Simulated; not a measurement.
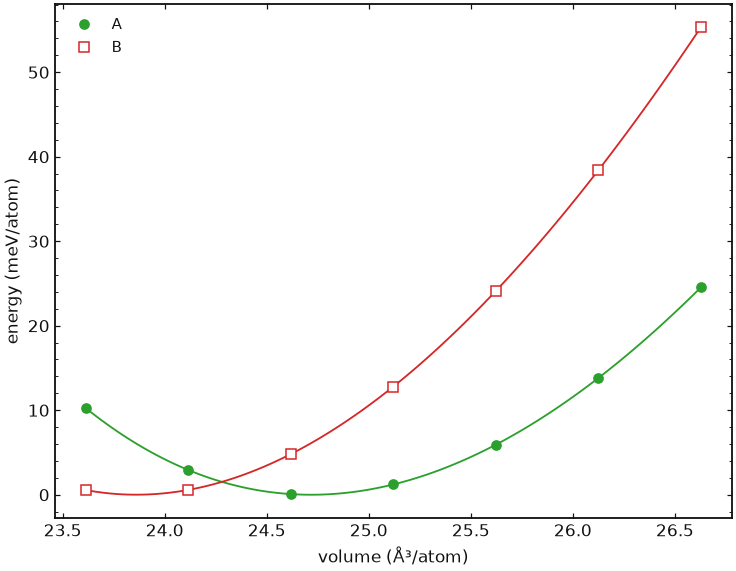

The figure compares two calculations of the energy against volume, each curve from its own zero. The first is for CdS, space group P6_3mc (No. 186).

The cell holds 4 atoms.

Method: all-electron LAPW DFT, no spin polarisation; energies at scaled volumes of the given cell, shape and fractions fixed, counted from the fit's minimum, third-order Birch-Murnaghan fit. Level: PBEsol.

k mesh 7×7×4; occupations Fermi–Dirac; smearing width 0.05 eV; potentials all electron LAPW, scalar relativistic; program settings basis error eV/atom 0.002.

In the second, the level changes from PBEsol to LDA.

Question: Which of A and B is the second calculation, and what did the change do?

Answer: B. The equilibrium volume falls from 24.72 to 23.86 Å³/atom (−3.5 %) and the bulk modulus rises from 61.2 to 67.8 GPa (+11 %).

For both, limits of the calculation: the atomic fractions, and in a volume scan the shape, are frozen while scaling, which makes layered, chain and framework solids too stiff.

V0 and the bulk modulus come from third-order Birch–Murnaghan fits.

Wall times with 4 atoms in the input: LDA equation of state, 2.1 min on 2 threads of Arm Neoverse V2; PBEsol equation of state, 2.5 min on 2 threads of Arm Neoverse V1. This isn't a like-for-like benchmark. The hosts were shared, and the program was a development build.
